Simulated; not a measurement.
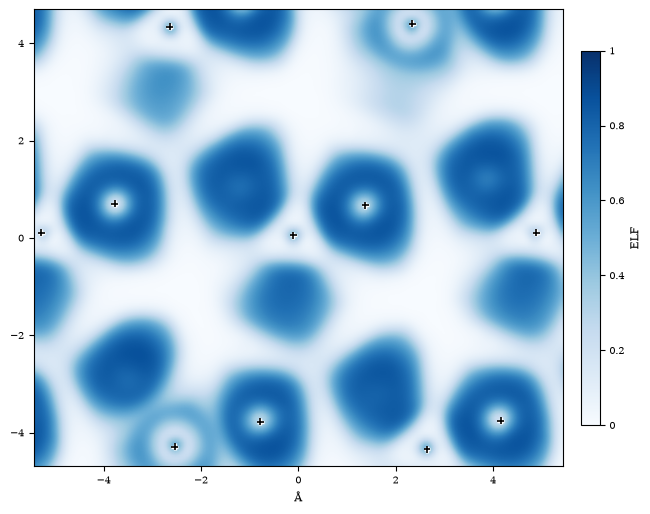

The ELF on a plane through atoms (crosses mark nuclei in the plane).

All numbers below come from an electronic-structure code, DFT PBEsol, scalar-relativistic, plane waves, PAW.

Candidates:
A. MgAl17N18 (cell charge −1, with a compensating background) (cell with a defect), a = 7.34 Å, b = 7.34 Å, c = 7.34 Å, α = 79.00°, β = 79.00°, γ = 79.00°. 
B. Ga16P15 (cell charge +3, with a compensating background) (cell with a defect), a = 9.42 Å, b = 9.42 Å, c = 9.42 Å, α = 109.47°, β = 109.47°, γ = 109.47°. The program warned that a starting moment wasn't kept; spin-polarised, but the moments vanished.
C. Si7AsO16 (cell with a defect), a = 7.05 Å, b = 7.05 Å, c = 7.34 Å, α = 90.00°, β = 90.00°, γ = 90.00°. Spin-polarised.

Question: Which candidate gave the map?

Answer: Candidate C: Si7AsO16 on the (111) plane of the calculation cell, which holds As, Si and O. Si–O (1.62 Å): the ELF peaks at about 0.85 between the atoms: a polar covalent bond. As–O (1.84 Å): the ELF peaks at about 0.75 in the valence shell of O, 0.6 Å from its nucleus, and drops to about 0.50 between the two atoms.

Cost: 3 timed runs behind this (PBEsol relaxation; inputs of 24 to 36 atoms) took 6.9 s to 3.7 min of wall time each, on 8 threads of Arm Neoverse V2. Launch command: `dft run input.yaml --threads 8 --pin off --max-ram 16384MiB --backend cpu --events-out ev --progress --plain --runs-dir out`. The hosts were shared, so the times are rough. The program was a development build.
